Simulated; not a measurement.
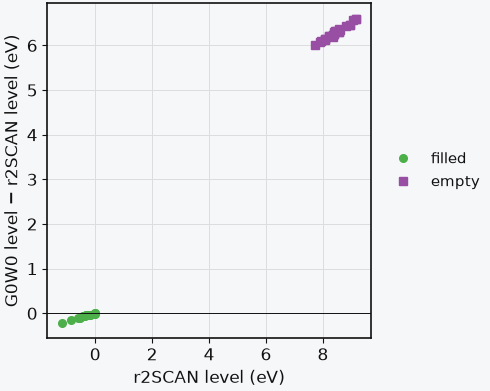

Change of each level from r2SCAN to G0W0 against its r2SCAN energy, both sets counted from their own valence top.

System: N, space group P6_3/mmc, 4 atoms in the cell, relaxed with r2SCAN+rVV10; a = 3.580 Å, c = 7.642 Å (hexagonal axes). Starting point: r2SCAN, built-in PAW set, no spin polarisation, no spin-orbit coupling, 6×6×2 k mesh, 500 eV cutoff, fixed occupations. Many-body step: G0W0 with empty bands 586, screening cutoff 210 eV and frequency treatment contour deformation.

> What does G0W0 do to the gap?

Over the k points that were corrected, the smallest gap goes from 7.74 eV in r2SCAN ((0.17, 0.17, 0.00) to M) to 13.76 eV in G0W0 ((0.17, 0.17, 0.00) to M), a change of +6.02 eV (+78 %).

> Is the correction a rigid shift of the empty levels?

Counted from the valence top, the lowest empty level moves by +6.02 eV at M, +6.10 eV at K and +6.20 eV at (0.17, 0.17, 0.00); over the 13 points that were corrected the shifts run from +6.02 to +6.59 eV: a spread of 0.57 eV on a mean of 6.24 eV, so one scissor shift doesn't describe this level.

> What are the quasiparticle weights at the band edges?

The quasiparticle weight (renormalisation factor) lies between 0.84 and 0.88 for the top filled and first empty levels.

| k point | r2SCAN direct gap (eV) | G0W0 direct gap (eV) |
| --- | --- | --- |
| M | 7.79 | 13.82 |
| K | 8.10 | 14.22 |
| (0.17, 0.17, 0.00) | 8.37 | 14.57 |

The k mesh is thin for GW. The PAW data sets were made with another functional. The cell comes from a database of computed structures, and whether it is the stable form of this composition wasn't checked. Bands, cutoffs and mesh are finite, so these values aren't at the basis limit.

Run time: the run behind this (4 atoms in its input) took 13 min (wall time) on 2 threads of Arm Neoverse V2, with a peak memory of 1.4 GiB. Command: `dft run input.yaml --threads 2 --pin off --max-ram 3686MiB --backend cpu --events-out ev --progress --plain --runs-dir out`. The host was shared with other jobs. The program was a development build.
